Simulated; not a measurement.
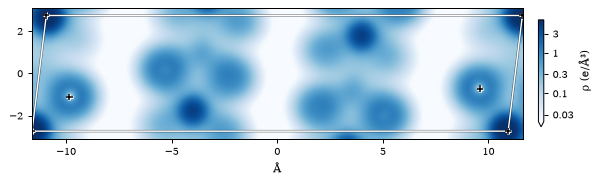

The valence pseudo-density on a plane through atoms (crosses mark nuclei in the plane).

Theory: DFT PBE, scalar-relativistic, plane waves, PAW.

Candidates:
A. MoS$_{2}$, a = 3.19 Å, b = 3.19 Å, c = 22.31 Å, α = 90.00°, β = 90.00°, γ = 120.00°. Space group R3m; a cell that goes back to a database of computed crystals (as listed there, or changed since), not necessarily the ambient phase; computed without spin polarisation.
B. Mo$_{2}$N (slab), a = 4.25 Å, b = 4.25 Å, c = 21.19 Å, α = 90.00°, β = 90.00°, γ = 90.00°. Relaxed with some atoms or directions held in place (force components of up to 1.6 eV/Å remain); computed without spin polarisation.
C. SiO$_{2}$, a = 5.03 Å, b = 5.03 Å, c = 7.38 Å, α = 90.00°, β = 90.00°, γ = 90.00°. Space group I-42d.

Question: Which system is this?

Answer: Candidate A: MoS$_{2}$ on the (111) plane of the conventional cell, which holds Mo and S. Mo–S (2.41 Å): the density is about 0.6 e/Å³ at the midpoint.

Time and hardware: 3 timed runs behind this (inputs of 3 to 9 atoms) needed 1.9 to 4.6 min of wall time each, on 1 to 2 threads of various Arm Neoverse and Intel Xeon processors. The hosts were shared, so the times are rough. The program was a development build.
